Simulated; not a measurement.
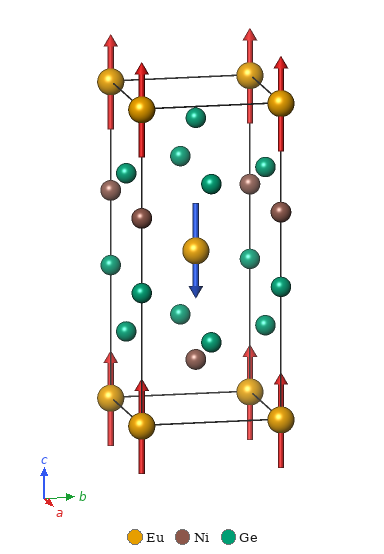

A spheres-only rendering, viewed slightly off an axis. The lines enclose the cell (the run's own, in a reduced setting); boundary atoms appear with their images. Arrows are the site magnetic moments above 0.25 μB; longer means larger, and red and blue are up and down (without spin-orbit coupling the axis itself is arbitrary).

This is the state reached for EuNiGe₃. Results below were computed with DFT PBE, scalar-relativistic, plane waves, PAW; the settings were a 420 eV plane-wave basis, k-points about 0.16 Å⁻¹ apart, Gaussian smearing of 0.05 eV, collinear spins.

Read the magnetic state from the picture.

Antiferromagnetic (within this cell). Site moments: 1 Eu +6.7 μB and 1 Eu −6.7 μB. The net spin moment of the whole cell is 0.0 μB.

Starting structure: a structure listed in the Materials Project. Earlier steps of the study, as a rule a relaxation of our own, may have changed the cell and positions, so they can lie some per cent off the listed ones. The program was used for an electronic-structure calculation on it.

The PBE single point behind this (10 atoms in its input) took 99 s of wall time on 4 threads of Arm Neoverse V2, with a peak memory of 1.7 GiB. The command was `dft run input.yaml --threads 4 --pin off --max-ram 7168MiB --backend cpu --events-out ev --progress --plain --runs-dir out`. The host was shared, and the program was a development build.
